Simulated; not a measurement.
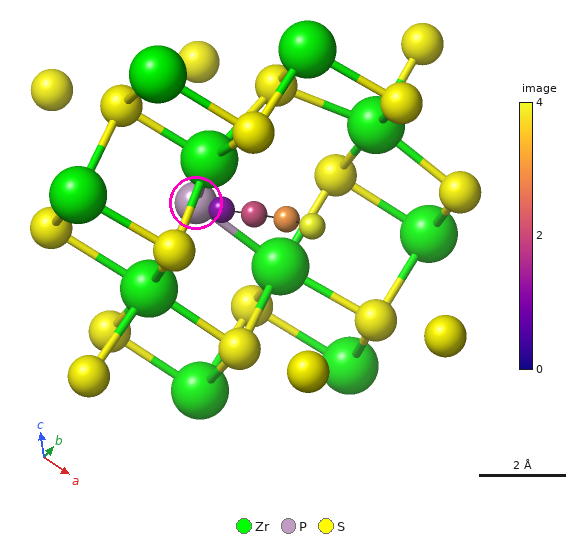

A nudged-elastic-band calculation for a defect cell of composition Zr8PS14 (23 atoms in the cell). Images are numbered from 0 (start) to 4 (end). The start is drawn whole; smaller spheres mark the moving atoms (P) in the later images, joined by lines and coloured by the number of the image. The picture is a ball-and-stick view of the atoms within 5.9 Å of the middle of the path, seen slightly off an axis. The moving atom is ringed, with any periodic copies. Bonds to atoms that aren't drawn are left out.

Method: DFT PBE, scalar-relativistic, plane waves, PAW. Settings: plane-wave cutoff 420 eV; k-point mesh 2 × 2 × 2; Gaussian smearing 0.02 eV; 3 movable images; climbing image.

Q: What moves, how far, and at what cost in energy?

A: The P atom travels furthest, 3.42 Å from end to end, roughly along [2 0 1], on a straight line. At the highest image its nearest neighbour (Zr) is 2.38 Å away, against 2.53 Å at the start, and the surrounding atoms stand up to 0.29 Å off the mean of their end positions. The barrier is about 1.46 eV in both directions, with image 2 at the top; the ends have the same energy. The band converged in 7 iterations. The largest component of the band force went from 7 to 0.025 eV/Å. The climbing image converged on the top of the path. Its curvatures weren't checked.

Limits of the set-up: the cell has an odd number of electrons but was run without spin polarisation.

The PBE path search behind this (23 atoms in its input) took 2.6 min of wall time on 4 threads of Intel Xeon 6975P-C (Granite Rapids), with a peak memory of 2.8 GiB. Command: `dft run input.yaml --threads 4 --pin off --max-ram 10240MiB --backend cpu --events-out ev --progress --plain --runs-dir out`. The host was shared, and the program was a development build.
